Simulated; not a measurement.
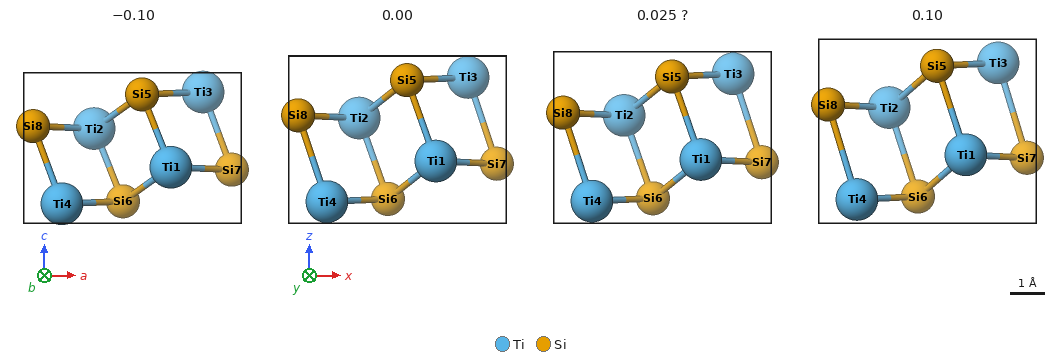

A crystal of TiSi (Pnma): the cell is strained along z alone, with the atoms kept at their fractional coordinates. x, y and z are the Cartesian axes of the input. Style: ball-and-stick. Shown: the cell of the calculation, along the b axis.

Method: DFT r2SCAN, scalar-relativistic, plane waves, PAW. Settings: plane-wave cutoff 500 eV; k-point mesh 6 × 12 × 8; occupations gaussian; smearing width 0.15 eV; no spin polarisation. Energies (free energies at the smearing named) are counted from the relaxed crystal.

| strain | ΔE (meV/atom) |
| --- | --- |
| −0.100 | 221.0 |
| −0.050 | 48.1 |
| 0.000 | 0.0 |
| 0.025 | ? |
| 0.075 | 74.0 |
| 0.100 | 122.4 |

**One row is withheld. What is its energy?**

A straight line between the two neighbours gives 24.7 meV/atom. A cubic through the four nearest rows (−0.050, 0.000, 0.075, 0.100) gives, with Lagrange weights, (−0.1000)(48.1) + (0.7500)(0.0) + (0.6000)(74.0) + (−0.2500)(122.4) = 9.0 meV/atom. The calculation gives 9.4 meV/atom, so the cubic is 0.4 meV/atom too low and the straight line 15.3 meV/atom too high, as the curve bends upwards here.

The whole profile:

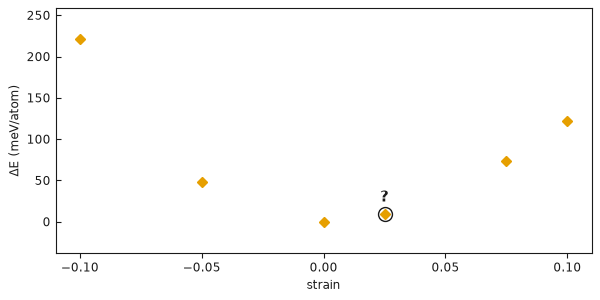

Timing: 6 of the runs behind this (r2SCAN single point; inputs of 8 atoms) took 43 to 65 s of wall time each (median 47 s), on 2 threads of Arm Neoverse V1 or Intel Xeon Platinum 8488C (Sapphire Rapids). Launch command: `dft run input.yaml --threads 2 --pin off --max-ram 5120MiB --backend cpu --events-out ev --progress --plain --runs-dir out`. The hosts were shared, so the times are rough. The program was a development build.
